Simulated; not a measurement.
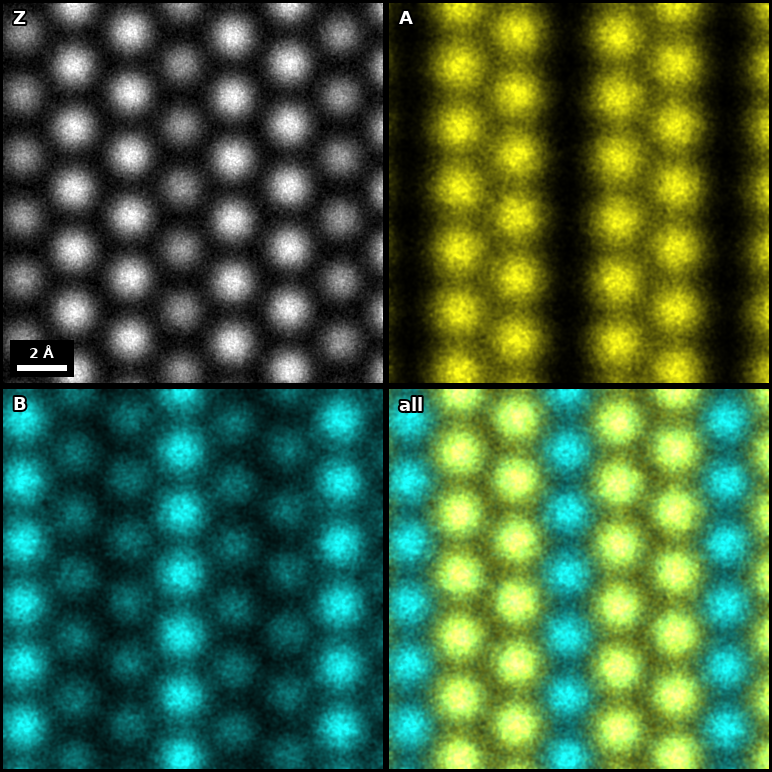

SnGe2 (C2/m, No. 12) along [021]. Panel Z: The image is simulated as a sum over atoms of Z^1.6, blurred by a 1.30 Å probe (no channelling). The probe carries 25 % of its weight in a tail 2.5 times as wide. Shot noise was added. The other panels are simulated element maps (the number of atoms of one element along the beam, blurred by 1.7 Å, with counting noise; each on its own scale, no channelling); the last overlays them. Structure used: coordinates from a relaxation with DFT PBE, scalar-relativistic, plane waves, PAW.

```cif
data_structure
_symmetry_space_group_name_H-M 'C2/m'
_symmetry_Int_Tables_number 12
_cell_length_a 14.1493
_cell_length_b 4.2883
_cell_length_c 6.0789
_cell_angle_alpha 90.000
_cell_angle_beta 115.098
_cell_angle_gamma 90.000
_cell_volume 334.02
loop_
_atom_site_label
_atom_site_type_symbol
_atom_site_symmetry_multiplicity
_atom_site_Wyckoff_symbol
_atom_site_fract_x
_atom_site_fract_y
_atom_site_fract_z
_atom_site_occupancy
Ge1 Ge 4 i 0.58449 0.00000 0.68671 1
Sn1 Sn 4 i 0.90861 0.00000 0.04549 1
Ge2 Ge 4 i 0.75582 0.50000 0.39193 1
```

Which element does each lettered map show?

A: Sn, B: Ge. The projected cell (2.48 × 6.52 Å, 101°) holds 3 columns: 2 of Sn + Ge and 1 of Ge. Columns shared by several elements: Sn + Ge.

The PBE cell relaxation behind this (6 atoms in its input) took 4.1 min of wall time on one thread of Intel Xeon 6975P-C (Granite Rapids), with a peak memory of 1.1 GiB. The command was `dft run input.yaml --threads 1 --pin off --max-ram 2560MiB --backend cpu --events-out ev --progress --plain --runs-dir out`. The host was shared, so the time is rough. The program was a development build.
